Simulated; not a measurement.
# TaTe4: structure and electronic properties, part 2 of 4

The task, for TaTe4: find the equilibrium cell and see whether it has a gap, which orbitals make up the states near it and how charge is shared.

DFT PBE, scalar-relativistic, plane waves, PAW. Earlier steps stand in the parts before.

### 3 Rough relaxation on the coarse mesh

The input, input.yaml:

```yaml
crystal:
  lattice:
    - [6.514, 0.0, 0.0]
    - [0.0, 6.514, 0.0]
    - [0.0, 0.0, 6.809]
  atoms:
    - { symbol: Ta, position: [0.0, 0.0, 0.2245] }
    - { symbol: Ta, position: [0.0, 0.0, 0.7245] }
    - { symbol: Te, position: [0.144, 0.328, 0.0] }
    - { symbol: Te, position: [0.672, 0.144, 0.0] }
    - { symbol: Te, position: [0.856, 0.672, 0.0] }
    - { symbol: Te, position: [0.328, 0.856, 0.0] }
    - { symbol: Te, position: [0.856, 0.328, 0.5] }
    - { symbol: Te, position: [0.328, 0.144, 0.5] }
    - { symbol: Te, position: [0.144, 0.672, 0.5] }
    - { symbol: Te, position: [0.672, 0.856, 0.5] }
basis:
  ecutwfc: 420
kpoints:
  mp_grid: { grid: [4, 4, 4] }
hamiltonian:
  xc: pbe
scf:
  occupations: { method: gaussian, width: 0.1 }
output:
  forces: true
  stress: true
  eigenvalues: true
relax:
  adjacent_minimum: "off"
  f_tol: 0.05
  max_steps: 80
  cell: { stress_tol: 0.5 }
```

Started as:

```bash
dft run input.yaml --threads 2 --pin off --max-ram 5120MiB --backend cpu --events-out ev --progress --plain --runs-dir out
```

Standard output:

```text
Warning: RAYON_NUM_THREADS=2 ignored (pool sized by the plan → 2); use --threads N
Engine: dft, aarch64-unknown-linux-gnu
Pseudopotentials: kind: paw
Pseudopotential: Ta, paw, valence charge 13, recommended cutoff 420 eV (normal), Ta.paw
Pseudopotential: Te, paw, valence charge 16, recommended cutoff 420 eV (normal), Te.paw
Functional definition: PBE
  parameter kappa = 0.804
  parameter beta = 0.06672455060314922
  exchange = pbe_x(kappa = kappa, mu = beta*pi^2/3)
  correlation = pbe_c(beta = beta)
Crystal: 10 atoms, lattice volume = 288.921 Å³
Basis set: ecut = 420 eV, 5651 PW (Γ), exchange–correlation on 90×90×96 points (8 copies of the dense FFT grid, shifted against one another)
Bands: 93, of which v1, the nominal top of the filled ones, is band 77 counted from 1 (76 counted from 0)
Symmetry: 8 space group operations
Space group: P4cc (ITA 103), of the structure as read, at distance tolerance 6.6e-5 Å
k-points: 18 of 64 (time reversal used)
Non-local potential: Ta, projectors of the file, l = 0: 3, l = 1: 2, l = 2: 2, l = 3: 1
Non-local potential: Te, projectors of the file, l = 0: 2, l = 1: 2, l = 2: 2, l = 3: 2
PAW form: soft (Blöchl's): semilocal exchange-correlation on the pseudo side does not see the compensation charge
PAW one-centre angular grid: Ta, 590 points (default); XC on 64 Gauss nodes
PAW one-centre angular grid: Te, 590 points (default); XC on 64 Gauss nodes
Initial density: superposition of atomic densities (neutral atoms: chi_scale 0, normalization atom), corrected by the library's trained network
Initial wavefunctions: pseudopotential atomic-orbital guess
Functional: x = pbe(κ = 0.804, μ = 0.2195149727645171), c = pbe(β = 0.06672455060314922)
SCF iter   1: F=—  HF=-75706.190159 eV  |F-HF|=—  |Δ(HF+E_count)|=         —  Δρ=3.62e-3  dr2=2.74e-2  ethr=1.77e-3  ⟨swp⟩=7.6  Hψ=6892  notcnv=0  defer=3
preconditioner: auto → LDOS  [metal: Δε(μ)=0.033 eV  Ē_g=7.932 eV  σ=0.100 eV  W_gap=0.18  n_scr=80 (ndim 8)  ℏωp=16.6 eV  f_vac=0.058  D(μ)=4.06/eV (n_scr^D=18)  β→1.0]
SCF iter   2: F=—  HF=-75706.199592 eV  |F-HF|=—  |Δ(HF+E_count)|=   9.43e-3  Δρ=1.53e-3  dr2=1.11e-2  ethr=1.78e-5  ⟨swp⟩=2.1  Hψ=3326  notcnv=0  defer=14
SCF iter   3: F=—  HF=-75706.196433 eV  |F-HF|=—  |Δ(HF+E_count)|=   3.16e-3  Δρ=5.29e-4  dr2=1.37e-3  ethr=7.21e-6  ⟨swp⟩=2.0  Hψ=2889  notcnv=0  defer=14
SCF iter   4: F=—  HF=-75706.196259 eV  |F-HF|=—  |Δ(HF+E_count)|=   1.74e-4  Δρ=1.03e-4  dr2=2.47e-5  ethr=8.93e-7  ⟨swp⟩=2.0  Hψ=2889  notcnv=0  defer=14
SCF iter   5: F=—  HF=-75706.196278 eV  |F-HF|=—  |Δ(HF+E_count)|=   1.92e-5  Δρ=2.46e-5  dr2=1.20e-6  ethr=1.61e-8  ⟨swp⟩=3.0  Hψ=3088  notcnv=0  defer=14
SCF iter   6: F=—  HF=-75706.196280 eV  |F-HF|=—  |Δ(HF+E_count)|=   1.93e-6  Δρ=7.33e-6  dr2=1.65e-7  ethr=6.49e-11  ⟨swp⟩=11.6  Hψ=8212  notcnv=0
SCF iter   7: F=-75706.196280 eV  HF=-75706.196280 eV  |F-HF|=7.86e-10  |Δ(HF+E_count)|=   4.31e-8  Δρ=1.96e-6  dr2=1.24e-8  ethr=6.49e-11  ⟨swp⟩=5.1  Hψ=5313  notcnv=0
SCF 1 converged in 7 iterations: F = -75706.196280 eV  dr2 = 1.24e-8
relax step   1: F+E_penalty+E_count = -75706.19627982 eV  Δ(F+E_penalty+E_count) = +0.000e0 eV  max|allowed force component| = 1.946e0 eV/Å  Δτ_max = 0.0000 Å  P = +2.787 GPa  Ω = 288.921 Å³  (7 SCF iters, dr2 threshold 1.00e-7 eV, accepted)
Crystal: 10 atoms, lattice volume = 309.779 Å³
Basis set: ecut = 420 eV, 6063 PW (Γ), exchange–correlation on 90×90×96 points (8 copies of the dense FFT grid, shifted against one another)
Initial density: handed on by an earlier stage of this run
Initial wavefunctions: those handed on with the density
iter 1 solved again at ethr=4.69e-4 eV; its pass at ethr=3.10e-3 eV (dr2=7.22e-1 eV) is discarded
SCF iter   1: F=—  HF=-75706.710501 eV  |F-HF|=—  |Δ(HF+E_count)|=         —  Δρ=9.38e-3  dr2=7.17e-1  ethr=4.69e-4  ⟨swp⟩=1.2  Hψ=9078  notcnv=0
preconditioner: auto → LDOS  [metal: Δε(μ)=0.104 eV  Ē_g=7.711 eV  σ=0.100 eV  W_gap=0.48  n_scr=80 (ndim 8)  ℏωp=16.1 eV  f_vac=0.075  D(μ)=2.76/eV (n_scr^D=6)  β→1.0]
SCF iter   2: F=—  HF=-75706.802893 eV  |F-HF|=—  |Δ(HF+E_count)|=   9.24e-2  Δρ=1.05e-2  dr2=1.61e0  ethr=4.65e-4  ⟨swp⟩=5.1  Hψ=4334  notcnv=0  defer=6
SCF iter   3: F=—  HF=-75706.573690 eV  |F-HF|=—  |Δ(HF+E_count)|=   2.29e-1  Δρ=1.14e-3  dr2=5.89e-3  ethr=4.65e-4  ⟨swp⟩=3.1  Hψ=2529  notcnv=0  defer=122
SCF iter   4: F=—  HF=-75706.573562 eV  |F-HF|=—  |Δ(HF+E_count)|=   1.28e-4  Δρ=3.85e-4  dr2=3.46e-4  ethr=3.83e-6  ⟨swp⟩=2.9  Hψ=3189  notcnv=0  defer=122
SCF iter   5: F=—  HF=-75706.573714 eV  |F-HF|=—  |Δ(HF+E_count)|=   1.53e-4  Δρ=8.29e-5  dr2=1.72e-5  ethr=2.25e-7  ⟨swp⟩=3.0  Hψ=3070  notcnv=0  defer=122
SCF iter   6: F=—  HF=-75706.573720 eV  |F-HF|=—  |Δ(HF+E_count)|=   5.26e-6  Δρ=2.36e-5  dr2=1.85e-6  ethr=1.12e-8  ⟨swp⟩=2.0  Hψ=2890  notcnv=0  defer=122
SCF iter   7: F=-75706.573719 eV  HF=-75706.573719 eV  |F-HF|=4.82e-8  |Δ(HF+E_count)|=   1.49e-7  Δρ=5.33e-6  dr2=3.89e-8  ethr=6.49e-10  ⟨swp⟩=12.2  Hψ=7955  notcnv=0
SCF 2 converged in 7 iterations: F = -75706.573719 eV  dr2 = 3.89e-8
relax step   2: F+E_penalty+E_count = -75706.57371947 eV  Δ(F+E_penalty+E_count) = -3.774e-1 eV  max|allowed force component| = 7.463e-1 eV/Å  Δτ_max = 0.1955 Å  P = -1.177 GPa  Ω = 309.779 Å³  energy of the carried Pulay correction = -3.891e-3 eV  (7 SCF iters, dr2 threshold 1.00e-6 eV, accepted)
Crystal: 10 atoms, lattice volume = 308.567 Å³
Basis set: ecut = 420 eV, 6007 PW (Γ), exchange–correlation on 90×90×96 points (8 copies of the dense FFT grid, shifted against one another)
iter 1 solved again at ethr=2.20e-5 eV; its pass at ethr=3.10e-3 eV (dr2=3.38e-2 eV) is discarded
SCF iter   1: F=—  HF=-75706.653080 eV  |F-HF|=—  |Δ(HF+E_count)|=         —  Δρ=2.74e-3  dr2=3.58e-2  ethr=2.20e-5  ⟨swp⟩=2.0  Hψ=6639  notcnv=0
preconditioner: auto → LDOS  [metal: Δε(μ)=0.107 eV  Ē_g=7.723 eV  σ=0.100 eV  W_gap=0.44  n_scr=80 (ndim 8)  ℏωp=16.1 eV  f_vac=0.079  D(μ)=3.00/eV (n_scr^D=14)  β→1.0]
SCF iter   2: F=—  HF=-75706.649651 eV  |F-HF|=—  |Δ(HF+E_count)|=   3.43e-3  Δρ=1.75e-3  dr2=2.32e-2  ethr=2.20e-5  ⟨swp⟩=2.0  Hψ=2381  notcnv=0
SCF iter   3: F=—  HF=-75706.644579 eV  |F-HF|=—  |Δ(HF+E_count)|=   5.07e-3  Δρ=2.96e-4  dr2=7.65e-4  ethr=1.50e-5  ⟨swp⟩=2.0  Hψ=2299  notcnv=0
SCF iter   4: F=—  HF=-75706.644508 eV  |F-HF|=—  |Δ(HF+E_count)|=   7.07e-5  Δρ=9.72e-5  dr2=4.71e-5  ethr=4.97e-7  ⟨swp⟩=2.2  Hψ=2150  notcnv=0
SCF iter   5: F=—  HF=-75706.644499 eV  |F-HF|=—  |Δ(HF+E_count)|=   9.02e-6  Δρ=2.30e-5  dr2=1.23e-6  ethr=3.06e-8  ⟨swp⟩=2.1  Hψ=2942  notcnv=0
SCF iter   6: F=-75706.644499 eV  HF=-75706.644499 eV  |F-HF|=1.53e-8  |Δ(HF+E_count)|=   1.09e-7  Δρ=5.76e-6  dr2=9.46e-8  ethr=6.49e-10  ⟨swp⟩=8.4  Hψ=7051  notcnv=0
SCF 3 converged in 6 iterations: F = -75706.644499 eV  dr2 = 9.46e-8
relax step   3: F+E_penalty+E_count = -75706.64449919 eV  Δ(F+E_penalty+E_count) = -7.078e-2 eV  max|allowed force component| = 6.486e-2 eV/Å  Δτ_max = 0.0562 Å  P = -0.350 GPa  Ω = 308.567 Å³  energy of the carried Pulay correction = -3.672e-3 eV  (6 SCF iters, dr2 threshold 1.00e-6 eV, accepted)
[... 11 lines left out ...]
relax step   4: F+E_penalty+E_count = -75706.65113524 eV  Δ(F+E_penalty+E_count) = -6.636e-3 eV  max|allowed force component| = 8.449e-2 eV/Å  Δτ_max = 0.0322 Å  P = +0.124 GPa  Ω = 302.525 Å³  energy of the carried Pulay correction = -2.569e-3 eV  (6 SCF iters, dr2 threshold 2.63e-7 eV, accepted)
[... 11 lines left out ...]
relax step   5: F+E_penalty+E_count = -75706.65467731 eV  Δ(F+E_penalty+E_count) = -3.542e-3 eV  max|allowed force component| = 1.126e-2 eV/Å  Δτ_max = 0.0148 Å  P = +0.017 GPa  Ω = 305.238 Å³  energy of the carried Pulay correction = -3.067e-3 eV  (6 SCF iters, dr2 threshold 4.46e-7 eV, accepted)
Initial wavefunctions: pseudopotential atomic-orbital guess (no wavefunctions were taken with the density)
iter 1 solved again at ethr=3.77e-7 eV; its pass at ethr=3.10e-3 eV (dr2=5.81e-4 eV) is discarded
SCF iter   1: F=—  HF=-75706.649487 eV  |F-HF|=—  |Δ(HF+E_count)|=         —  Δρ=3.64e-4  dr2=1.20e-5  ethr=3.77e-7  ⟨swp⟩=3.3  Hψ=10497  notcnv=0
preconditioner: auto → LDOS  [metal: Δε(μ)=0.098 eV  Ē_g=7.768 eV  σ=0.100 eV  W_gap=0.44  n_scr=80 (ndim 8)  ℏωp=16.2 eV  f_vac=0.074  D(μ)=3.13/eV (n_scr^D=18)  β→1.0]
SCF iter   2: F=—  HF=-75706.657795 eV  |F-HF|=—  |Δ(HF+E_count)|=   8.31e-3  Δρ=2.47e-5  dr2=9.05e-6  ethr=7.82e-9  ⟨swp⟩=3.0  Hψ=3260  notcnv=0
SCF iter   3: F=—  HF=-75706.657788 eV  |F-HF|=—  |Δ(HF+E_count)|=   7.03e-6  Δρ=1.79e-5  dr2=2.59e-6  ethr=5.88e-9  ⟨swp⟩=2.9  Hψ=3027  notcnv=0
SCF iter   4: F=—  HF=-75706.657794 eV  |F-HF|=—  |Δ(HF+E_count)|=   5.86e-6  Δρ=3.23e-6  dr2=5.47e-8  ethr=1.68e-9  ⟨swp⟩=2.2  Hψ=1905  notcnv=0
SCF iter   5: F=-75706.657794 eV  HF=-75706.657794 eV  |F-HF|=4.74e-9  |Δ(HF+E_count)|=   1.68e-7  Δρ=1.45e-6  dr2=9.47e-9  ethr=6.49e-12  ⟨swp⟩=8.3  Hψ=6942  notcnv=0
SCF 6 converged in 5 iterations: F = -75706.657794 eV  dr2 = 9.47e-9
relax step   6: F+E_penalty+E_count = -75706.65779449 eV  Δ(F+E_penalty+E_count) = -3.117e-3 eV  max|allowed force component| = 1.116e-2 eV/Å  Δτ_max = 0.0000 Å  P = +0.017 GPa  Ω = 305.238 Å³  stress off target by 8.65e-2 GPa  SCF on the basis re-selected at this cell (its energy is not comparable with the rows above)  (5 SCF iters)
basis re-selected at this cell: Δ(F+E_penalty+E_count) = -3.117e-3 eV, ΔP = -0.001 GPa vs the last step (what re-selecting the basis moved, of the pressure what is left beyond the Pulay correction that the steps carried, after the strain that the cell walked since its last selection, with what the two solves' SCF thresholds leave and, on support functions, any second-order correction that the steps lacked; it is no measure of the basis error at this ecutwfc). This SCF's stress stands 8.65e-2 GPa from its target on what of the cell is left free (relax.cell.stress_tol is 5.00e-1 GPa) and its largest allowed force component is 1.12e-2 eV/Å (relax.f_tol is 5.00e-2 eV/Å): within both
SCF converged after 5 iterations
Free energy (F): -75706.657794 eV
Harris-Foulkes:  -75706.657794 eV  (|F-HF|=4.74e-9)
Internal energy: -75706.642133 eV  (E = F + TS)
E sigma→0 (E₀):  -75706.649964 eV
Entropy (-TS):   -0.015661 eV (-1.566 meV/atom)
Fermi energy:    10.333010 eV
--- Per-component energies (eV) ---
  E_band       = -2405.019655
  E_kinetic    = 2175.168772
  E_local      = -13101.835112  (includes V_loc(G=0)·N_el)
  E_nonlocal   = -2453.991779
  E_hartree    = 7741.114866
  E_xc         = -1431.083235
  E_vxc        = -1240.986301  (∫ρ·V_xc dr)
  E_paw        = -54091.677614  (= ΣΔE_a)
  E_vpaw       = -3265.597347  (= ΣTr[D̂ρ^β])
  E_aug_tail   = -0.001256  (compensation charges beyond the density's cutoff)
  E_ewald      = -14544.336775
  E_smearing   = -0.015661  (= −TS)
  E_closure    = -0.000000  (closes the sum)
  Σ components = -75706.657794   (vs F -75706.657794, Δ=0.00e0)
--- Forces (eV/Å), atoms counted from 1 ---
  atom   1  Ta     0.00000000     0.00000000     0.00046705
  atom   2  Ta    -0.00000000     0.00000000     0.00046705
  atom   3  Te     0.00499542     0.01116059    -0.00011660
  atom   4  Te    -0.01116059     0.00499542    -0.00011660
  atom   5  Te    -0.00499542    -0.01116059    -0.00011660
  atom   6  Te     0.01116059    -0.00499542    -0.00011660
  atom   7  Te    -0.00499542     0.01116059    -0.00011660
  atom   8  Te     0.01116059     0.00499542    -0.00011660
  atom   9  Te     0.00499542    -0.01116059    -0.00011660
  atom  10  Te    -0.01116059    -0.00499542    -0.00011660
  max |Σ_I F_I| component: 1.29e-6 eV/Å
--- Stress (GPa, compression-positive) ---
        0.068200       0.000000       0.000000
        0.000000       0.068200       0.000000
        0.000000       0.000000      -0.086532
  P = ⅓ Tr σ = 0.0166 GPa (0.166 kbar)
--- Band table (eV; the first three rows and the last of 18) ---
  k-point 0: bands = ["-58.4094", "-58.4057", "-27.0514", "-27.0502", "-27.0384", "-27.0368", "-27.0004", "-27.0004", "-26.9978", "-26.9978", "-26.9874", "-26.9874", "-26.9847", "-26.9847", "-26.9835", "-26.9826", "-26.9824", "-26.9782", "-26.9748", "-26.9742", "-26.9732", "-26.9723", "-26.9624", "-26.9624", "-26.9558", "-26.9558", "-26.8710", "-26.8710", "-26.8680", "-26.8647", "-26.8621", "-26.8614", "-26.8614", "-26.8598", "-26.8595", "-26.8583", "-26.8556", "-26.8556", "-26.8534", "-26.8524", "-26.8524", "-26.8518", "-25.0032", "-24.8759", "-24.8759", "-24.8712", "-24.8502", "-24.8502", "-3.3480", "-2.1155", "-1.0204", "-0.8279", "-0.8279", "-0.6079", "-0.4174", "-0.4174", "3.8936", "4.0852", "4.8883", "5.6911", "5.9253", "5.9638", "5.9638", "6.7740", "6.9242", "6.9242", "7.0557", "7.0557", "7.5488", "7.9579", "8.7405", "8.7405", "8.7458", "8.9657", "9.0862", "9.5190", "10.1900", "11.0248", "11.0248", "11.5847", "11.8596", "12.0221", "12.0221", "12.1283", "12.1283", "12.6071", "12.7408", "12.9897", "13.5324", "13.8838", "13.8838", "14.4505", "15.8813"]
  k-point 1: bands = ["-58.4089", "-58.4062", "-27.0512", "-27.0503", "-27.0382", "-27.0370", "-27.0000", "-27.0000", "-26.9982", "-26.9982", "-26.9871", "-26.9871", "-26.9852", "-26.9852", "-26.9830", "-26.9826", "-26.9824", "-26.9794", "-26.9747", "-26.9744", "-26.9728", "-26.9720", "-26.9613", "-26.9613", "-26.9567", "-26.9567", "-26.8697", "-26.8697", "-26.8679", "-26.8656", "-26.8629", "-26.8629", "-26.8613", "-26.8596", "-26.8594", "-26.8586", "-26.8551", "-26.8551", "-26.8530", "-26.8528", "-26.8528", "-26.8519", "-24.9841", "-24.8908", "-24.8721", "-24.8721", "-24.8539", "-24.8539", "-3.2034", "-2.3464", "-0.9594", "-0.7722", "-0.7722", "-0.6666", "-0.4823", "-0.4823", "4.1162", "4.6094", "4.7922", "5.3102", "5.5752", "6.0637", "6.0637", "6.6379", "6.6379", "7.2708", "7.4080", "7.4080", "7.8804", "8.0341", "8.1040", "8.4552", "8.4552", "8.7818", "8.8394", "9.9417", "9.9729", "11.0894", "11.0894", "11.6069", "11.7899", "11.9183", "11.9183", "12.1352", "12.6579", "12.6579", "12.8101", "12.9442", "13.3254", "13.8385", "13.8385", "15.1984", "15.7057"]
  k-point 2: bands = ["-58.4075", "-58.4075", "-27.0508", "-27.0508", "-27.0375", "-27.0375", "-26.9991", "-26.9991", "-26.9991", "-26.9991", "-26.9863", "-26.9863", "-26.9863", "-26.9863", "-26.9825", "-26.9825", "-26.9816", "-26.9816", "-26.9746", "-26.9746", "-26.9721", "-26.9721", "-26.9589", "-26.9589", "-26.9589", "-26.9589", "-26.8671", "-26.8671", "-26.8663", "-26.8663", "-26.8663", "-26.8663", "-26.8600", "-26.8600", "-26.8592", "-26.8592", "-26.8539", "-26.8539", "-26.8539", "-26.8539", "-26.8524", "-26.8524", "-24.9376", "-24.9376", "-24.8630", "-24.8630", "-24.8630", "-24.8630", "-2.8151", "-2.8151", "-0.8120", "-0.8120", "-0.6317", "-0.6317", "-0.6317", "-0.6317", "4.6997", "4.6997", "4.8732", "4.8732", "6.1506", "6.1506", "6.3209", "6.3209", "6.3209", "6.3209", "7.9069", "7.9069", "7.9069", "7.9069", "8.0729", "8.0729", "8.4038", "8.4038", "9.3704", "9.3704", "10.7426", "10.7426", "11.5161", "11.5161", "11.5161", "11.5161", "11.6387", "11.6387", "12.9996", "12.9996", "13.3812", "13.3812", "13.3812", "13.3812", "14.2995", "14.2995", "16.1898"]
  k-point 17: bands = ["-58.4075", "-58.4075", "-27.0437", "-27.0437", "-27.0437", "-27.0437", "-27.0071", "-27.0071", "-27.0070", "-27.0070", "-26.9829", "-26.9829", "-26.9829", "-26.9829", "-26.9818", "-26.9818", "-26.9744", "-26.9744", "-26.9744", "-26.9744", "-26.9734", "-26.9734", "-26.9581", "-26.9581", "-26.9576", "-26.9576", "-26.8671", "-26.8671", "-26.8652", "-26.8652", "-26.8652", "-26.8652", "-26.8615", "-26.8615", "-26.8567", "-26.8567", "-26.8560", "-26.8560", "-26.8560", "-26.8560", "-26.8518", "-26.8518", "-24.9376", "-24.9376", "-24.8631", "-24.8631", "-24.8631", "-24.8631", "-1.8300", "-1.8300", "-1.8300", "-1.8300", "-1.6272", "-1.6272", "-0.0092", "-0.0092", "5.9775", "5.9775", "5.9845", "5.9845", "5.9845", "5.9845", "6.1692", "6.1692", "7.0596", "7.0596", "7.0596", "7.0596", "7.1002", "7.1002", "8.2619", "8.2619", "8.5375", "8.5375", "8.5375", "8.5375", "10.0256", "10.0256", "10.9998", "10.9998", "11.4216", "11.4216", "11.9598", "11.9598", "12.6492", "12.6492", "12.6492", "12.6492", "13.4829", "13.4829", "14.0140", "14.0140", "16.4143"]
--- Relaxed structure (5 steps of the walk, 5 accepted, 1 SCFs on fresh bases) ---
  F+E_penalty+E_count = -75706.65779449 eV   max|allowed force component| = 1.116e-2 eV/Å   (the final SCF, on the basis selected at the relaxed cell)
  cell:  # Å, volume = 305.2385 Å³
    - [6.633253679037612, -7.590818668003662e-34, -5.835441851027815e-33]
    - [-7.590818668003662e-34, 6.633253679037612, 0.0]
    - [-6.099711937925758e-33, 0.0, 6.9372292073863715]
  atoms:
    - { symbol: Ta, position: [6.657673764111088e-20, -1.33047048660463e-34, 0.24489529180383118] }
    - { symbol: Ta, position: [6.657673764111099e-20, 4.434901622015434e-35, 0.7448952918038312] }
    - { symbol: Te, position: [0.14018001703085312, 0.3209348470711441, -0.005098822950957797] }
    - { symbol: Te, position: [0.6790651529288562, 0.14018001703085312, -0.005098822950957796] }
    - { symbol: Te, position: [0.859819982969147, 0.6790651529288562, -0.005098822950957796] }
    - { symbol: Te, position: [0.3209348470711441, 0.859819982969147, -0.005098822950957797] }
    - { symbol: Te, position: [0.859819982969147, 0.3209348470711441, 0.4949011770490422] }
    - { symbol: Te, position: [0.3209348470711441, 0.14018001703085312, 0.4949011770490422] }
    - { symbol: Te, position: [0.14018001703085312, 0.6790651529288562, 0.4949011770490422] }
    - { symbol: Te, position: [0.6790651529288562, 0.859819982969147, 0.4949011770490422] }
```

It took 2.3 min on 2 threads of Arm Neoverse V2, shared host; peak memory 0.8 GiB.

The steps of the relaxation:

| step | energy from step 1 (eV/cell) | largest force component (eV/Å) | pressure (GPa) | volume (Å³) |
| --- | --- | --- | --- | --- |
| 1 | 0.0000 | 1.9458 | 2.79 | 288.92 |
| 2 | -0.3774 | 0.7463 | -1.18 | 309.78 |
| 3 | -0.4482 | 0.0649 | -0.35 | 308.57 |
| 4 | -0.4549 | 0.0845 | 0.12 | 302.53 |
| 5 | -0.4584 | 0.0113 | 0.02 | 305.24 |
| 6 | -0.4615 | 0.0112 | 0.02 | 305.24 |

Step 1 is the start. Step 6 repeats the geometry before it on a plane-wave basis chosen anew for that cell, so its energy need not be comparable with the rows above.

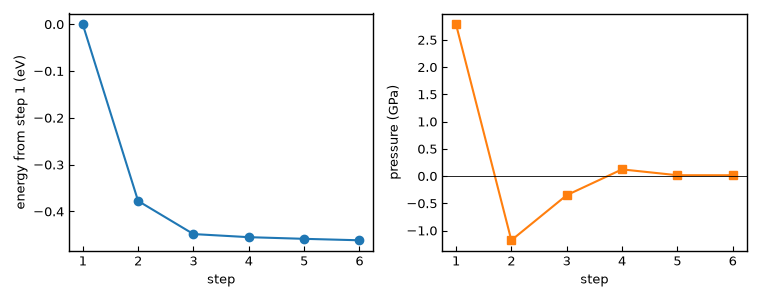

Energy and pressure along the relaxation.

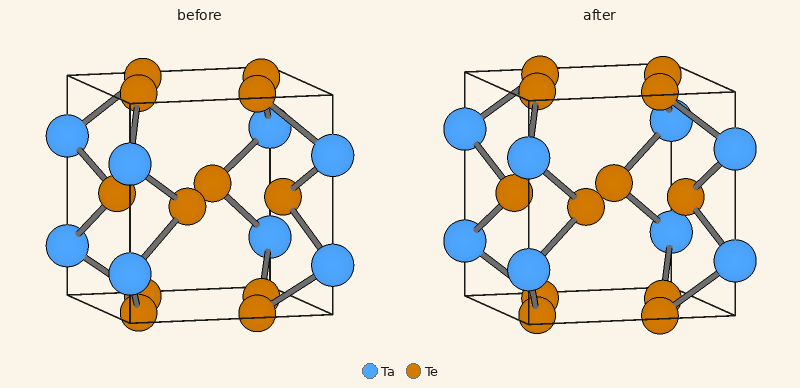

The structure before (left) and after (right) the relaxation, drawn at the same scale.

|  | before | after | change |
| --- | --- | --- | --- |
| a (Å) | 6.514 | 6.633 | +1.8 % |
| b (Å) | 6.514 | 6.633 | +1.8 % |
| c (Å) | 6.809 | 6.937 | +1.9 % |
| volume (Å³/atom) | 28.89 | 30.52 | +5.6 % |
| shortest distance (Å) | 2.790 | 2.899 | +3.9 % |
| space group (0.01 Å) | P4cc | P4/mcc | changed |

(Continued in part 3 of 4.)
